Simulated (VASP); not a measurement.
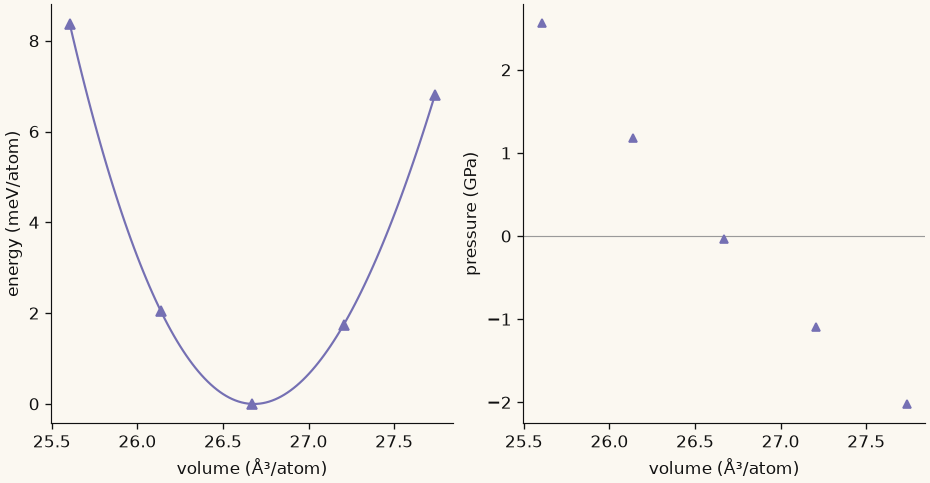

The picture above shows the energy and pressure against volume for HgTe, space group I-4m2 (No. 119).

Cell as given: a = 4.441 Å, b = 4.441 Å, c = 4.441 Å, α = 96.87°, β = 96.87°, γ = 139.55°; 2 atoms.

Calculation (VASP 6.6.1): plane-wave DFT, no spin polarisation; energies at scaled volumes of the given cell, shape and fractions fixed, counted from the fit's minimum, third-order Birch-Murnaghan fit. Level: PBEsol.

- k mesh: 8×8×8
- occupations: Fermi–Dirac
- smearing width: 0.05 eV
- potentials: VASP PAW PBE potentials, recommended
- wave cutoff: 520 eV

Give the values behind the plot as a table.

| volume (Å³/atom) | energy (meV/atom) | pressure (GPa) |
| --- | --- | --- |
| 25.60 | 8.38 | 2.56 |
| 26.14 | 2.04 | 1.18 |
| 26.67 | 0.00 | −0.03 |
| 27.20 | 1.74 | −1.09 |
| 27.74 | 6.80 | −2.02 |

Limits of the calculation: spin-orbit coupling left out, heavy elements; the atomic fractions, and in a volume scan the shape, are frozen while scaling, which makes layered, chain and framework solids too stiff.

Run times: 6 timed runs behind this (PBEsol equation of state; inputs of 2 atoms) took 23 s to 2 min of wall time each (median 23 s), on one MPI rank of Intel Xeon Platinum 8488C (Sapphire Rapids). Launch command: `mpirun -np 1 vasp_std > vasp.out`. The hosts were shared, so the times are rough.
